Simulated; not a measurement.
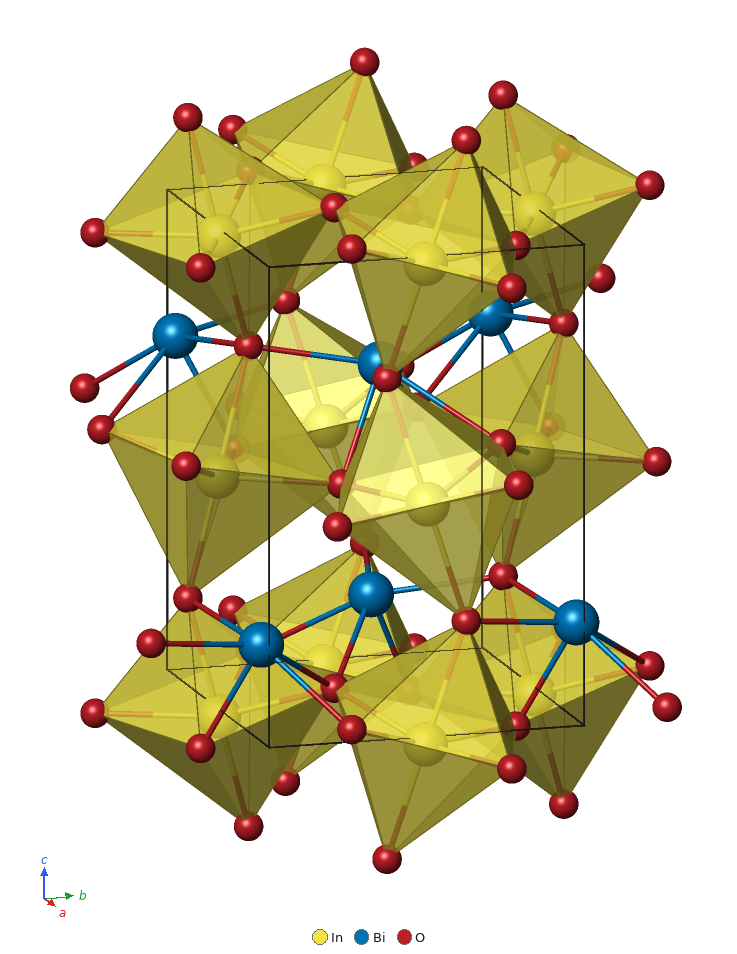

Structure drawing (polyhedral), viewed slightly off an axis. The wireframe shows the conventional unit cell. Some atoms of the next cells are drawn as well.

InBiO₃, space group Pna2_1 (No. 33), a = 5.965 Å, b = 5.624 Å, c = 8.437 Å, α = 90.00°, β = 90.00°, γ = 90.00°. The model was built from a structure listed in the Materials Project. Earlier steps of the study, as a rule a relaxation of our own, may have changed the cell and positions, so they can lie some per cent off the listed ones. The program was used for an electronic-structure calculation on it.

This one geometry was computed with an electronic-structure code (DFT, plane waves, PAW) at five levels of theory: PBE with spin-orbit coupling, PBE0, HSE06, PBE and r2SCAN. It was relaxed beforehand with r2SCAN.

Which level gives the highest pressure at this volume, and what does that say about its equilibrium volume?

Answer. Highest: PBE with spin-orbit coupling (5.4 GPa) and PBE (5.2 GPa), which points to the largest equilibrium volume. Lowest, with the smallest volume: PBE0 (-1.3 GPa) and HSE06 (-1.2 GPa). Levels within 0.5 GPa of each other can't be told apart.

How does the band gap change with the level of theory?

Answer. PBE with spin-orbit coupling: a gap of 2.68 eV, indirect; PBE: a gap of 3.02 eV, indirect; r2SCAN: a gap of 3.50 eV, indirect; HSE06: a gap of 4.22 eV, indirect; PBE0: a gap of 4.93 eV, indirect.

Collect the results in a table.

Answer.
| level | cutoff (eV) | k-mesh of the run's cell | gap (eV) | pressure (GPa) |
| --- | --- | --- | --- | --- |
| PBE with spin-orbit coupling | 420 | 4×4×4 | 2.68 | 5.4 |
| PBE0 | 420 | 4×4×2 | 4.93 | -1.3 |
| HSE06 | 420 | 4×4×2 | 4.22 | -1.2 |
| PBE | 420 | 4×4×4 | 3.02 | 5.2 |
| r2SCAN | 500 | 4×4×4 | 3.50 | 0.0 |

Gaps are taken on the k-mesh, the band path or extra points of each run.

Run times: 5 timed runs behind this (inputs of 20 atoms) needed 11 s to 3.2 min of wall time each (median 22 s), on one NVIDIA H100 GPU, with 2 threads of AMD EPYC 7R13 (Zen 3). For example: r2SCAN single point, 11 s; PBE band structure, 22 s; PBE0 single point, 3.1 min; HSE06 single point, 3.2 min. Each time covers all that its run computed. The hosts were shared with other jobs. The program was a development build.
